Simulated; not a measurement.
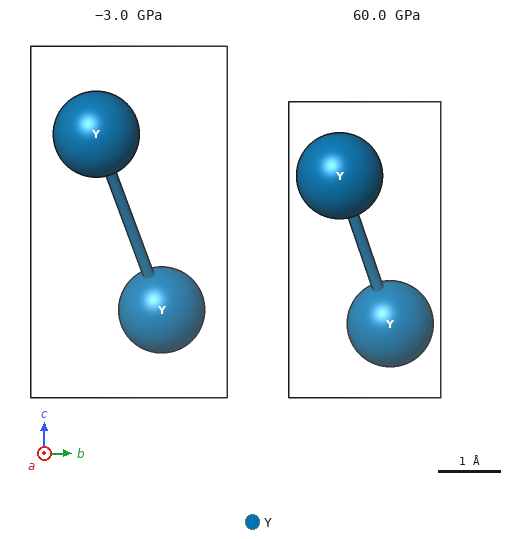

A crystal of Y (set up in P6_3/mmc), relaxed (cell and atoms) at several target pressures. The picture shows the first and the last member. Style: ball-and-stick. Shown: the cell of the calculation, along the a axis.

Computed with an electronic-structure code: DFT PBEsol, scalar-relativistic, plane waves, PAW. Settings: plane-wave cutoff 420 eV; k-point mesh 12 × 12 × 8 at −3.0 to 15.0, 18 × 18 × 8 at 30.0 and 60.0 GPa; occupations gaussian; smearing width 0.1 eV; no spin polarisation; cell and atoms relaxed; force threshold 0.008 eV/Å.

```csv
pressure (GPa),volume (Å³/atom),a (Å),c (Å)
−3.0,33.872,3.695,5.730
0.0,31.303,3.598,5.586
3.0,29.355,3.520,5.471
8.0,26.863,3.409,5.340
15.0,24.380,3.287,5.211
30.0,?,?,?
60.0,17.116,2.862,4.827
```

Q: Fill in the missing row.

A: Murnaghan's form V = V₀(1 + B′P/B₀)^(−1/B′), with V₀ = 31.303 Å³ from the row at zero pressure, fits the other rows with B₀ = 42.8 GPa and B′ = 2.50 (largest miss 0.061 Å³). At 30.0 GPa it gives 31.303 × (1 + 2.50 × 30.0/42.8)^(−1/2.50) = 20.879 Å³ per atom. The calculation gives 20.952 Å³/atom (a = 3.095 Å, c = 5.052 Å). The estimate is 0.073 Å³/atom too low. From the first member to the last: Y–Y 3.695 → 2.862 Å, Y–Y 3.572 → 2.925 Å.

The whole series:

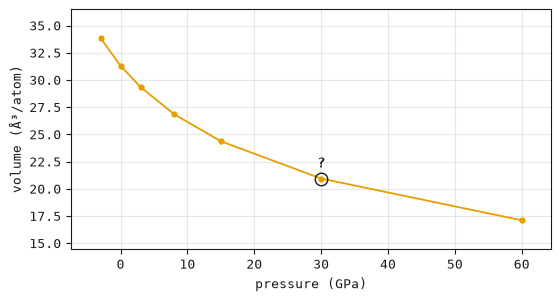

Each member starts from this one structure; whether another phase lies lower wasn't checked.

Timing: 7 of the runs behind this (inputs of 2 atoms) took 14 to 42 s of wall time each (median 18 s), on one thread of Arm Neoverse V1 or Arm Neoverse V2. Of these: PBEsol cell relaxation, 14 s. Launch command: `dft run input.yaml --threads 1 --pin off --max-ram 2560MiB --backend cpu --events-out ev --progress --plain --runs-dir out`. The hosts were shared, and the program was a development build.
